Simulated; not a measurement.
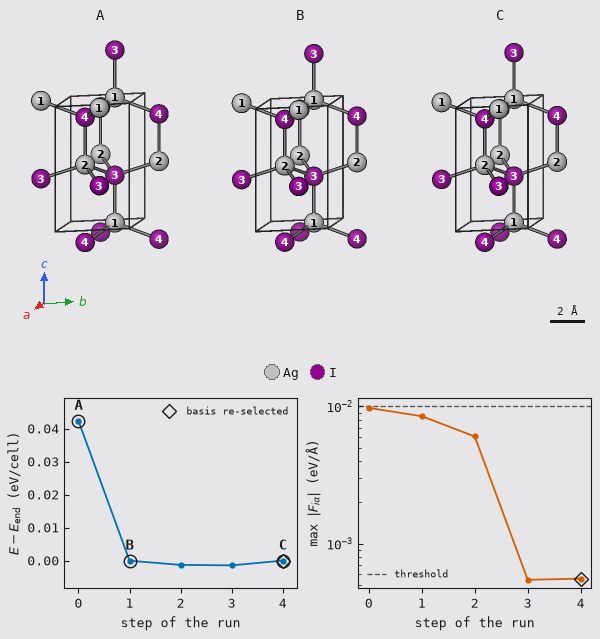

Frames of a relaxation of crystalline AgI (built on the database structure type), marked on the history of the run. The picture is a ball-and-stick view of the cell of the calculation, seen slightly off an axis.

Method: DFT, PBEsol, plane waves, PAW.

Input file:
```yaml
crystal:
  lattice:
    - [4.6585563974, 0.0, 0.0]
    - [-2.3292781987, 4.0344281851, 0.0]
    - [0.0, 0.0, 7.55273917]
  atoms:
    - { symbol: Ag, position: [0.33333333, 0.66666667, 0.00098414] }
    - { symbol: Ag, position: [0.66666667, 0.33333333, 0.50098414] }
    - { symbol: I, position: [0.33333333, 0.66666667, 0.37891586] }
    - { symbol: I, position: [0.66666667, 0.33333333, 0.87891586] }
kpoints:
  mp_grid: { grid: [6, 6, 4] }
hamiltonian:
  xc: pbesol
scf:
  occupations: { method: fermi_dirac, width: 0.03 }
relax:
  f_tol: 0.01
  cell: {}
  max_steps: 120
output:
  write_density: true
  write_potential: true
  elf: true
  volumetric_format: npy
```

Run as
```bash
dft run input.yaml --threads 2 --pin off --max-ram 29491MiB --backend cpu --events-out ev --progress --plain --runs-dir out
```

### What happens along the run?

The largest moves relative to the cell, 0.010 Å, are those of Ag1, Ag2, I3 and I4. Ag1 goes along +c. By element the largest moves are Ag 0.010 Å, I 0.010 Å. Cell: a = b 4.659 → 4.562 Å (−2.1 %), c 7.553 → 7.446 Å (−1.4 %). Volume −5.5 %. Some distances before and after: Ag1–I3 2.854 → 2.795 Å, Ag1–I4 2.843 → 2.793 Å. The space group stays P6_3mc (No. 186). The energy falls by 42.4 meV per cell of the calculation in 3 accepted moves (4 points after the start). Largest force component: 0.0097 eV/Å at the start, 0.00056 eV/Å at the end. The pressure goes from −1.64 to 0.00 GPa. The SCF was repeated once at an unchanged geometry on a basis and grid sized afresh for the cell, which shifted the energy by 1.4 meV per cell of the calculation at most. The run took 24 s on 2 threads of AMD EPYC 7R13 Processor (Zen 3), with other jobs on the host, peak memory 0.47 GiB. Energy changes below include the shifts from bases selected anew. From step 0 to 1: volume −6.4 %, energy −42.4 meV per cell of the calculation. From step 1 to 4: volume +1.0 %, energy +0.0 meV per cell of the calculation.

```csv
step,"E − E(0), meV/atom","largest force component, eV/Å","pressure, GPa","volume, Å³/atom",note
0,0.00,0.0097,-1.64,35.488,
1,-10.60,0.0085,0.35,33.219,
2,-10.91,0.0060,-0.04,33.593,
3,-10.95,0.0005,0.00,33.552,
4,-10.59,0.0006,0.00,33.552,"same geometry, new basis"
```
